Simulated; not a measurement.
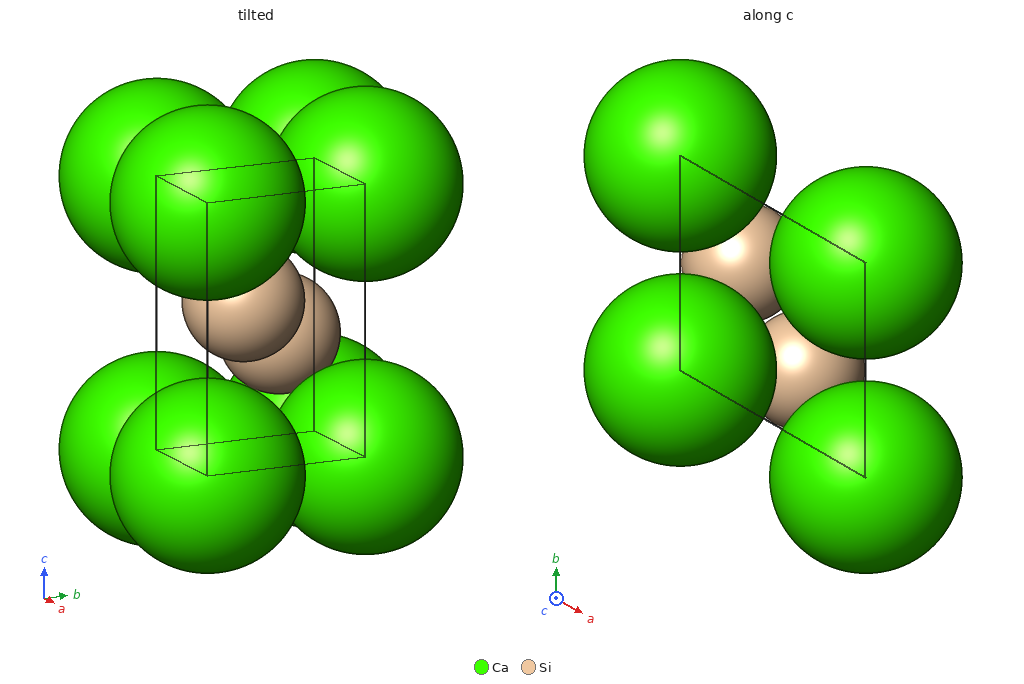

We look at a space-filling model of the crystal slightly off an axis and along the c axis. The conventional unit cell is drawn as a box.

CaSi2, space group P-3m1 (No. 164), a = 3.894 Å, b = 3.894 Å, c = 4.929 Å, α = 90.00°, β = 90.00°, γ = 120.00°. Starting structure: a structure as deposited in the Crystallography Open Database. Earlier steps of the study may have refined or changed the cell and positions. A calculation with the program used it as input.

This one geometry was computed with an electronic-structure code (DFT, plane waves, PAW) at three levels of theory: PBE, PBEsol and r2SCAN.

Q: Which level gives the highest pressure at this volume, and what does that say about its equilibrium volume?

A: Highest: PBE (0.0 GPa), which points to the largest equilibrium volume. Lowest, with the smallest volume: PBEsol (-1.9 GPa). Levels within 0.5 GPa of each other can't be told apart.

Q: How does the band gap change with the level of theory?

A: All levels give a metal.

Q: Collect the results in a table.

A:
| level | cutoff (eV) | k-mesh of the run's cell | gap (eV) | pressure (GPa) |
| --- | --- | --- | --- | --- |
| PBE | 420 | 12×12×10 | metal | 0.0 |
| PBEsol | 420 | 12×12×10 | metal | -1.9 |
| r2SCAN | 500 | 12×12×10 | metal | -0.5 |

Gaps are taken on the k-mesh, the band path or extra points of each run.

Wall times with 3 atoms in the input: PBEsol single point, 56 s; PBE single point, 58 s; r2SCAN single point, 90 s. They ran on one thread of Arm Neoverse V1. Launch command: `dft run input.yaml --threads 1 --pin off --max-ram 2560MiB --backend cpu --events-out ev --progress --plain --runs-dir out`. The times give a sense of scale, and aren't a controlled comparison. The hosts were shared with other jobs. The program was a development build.
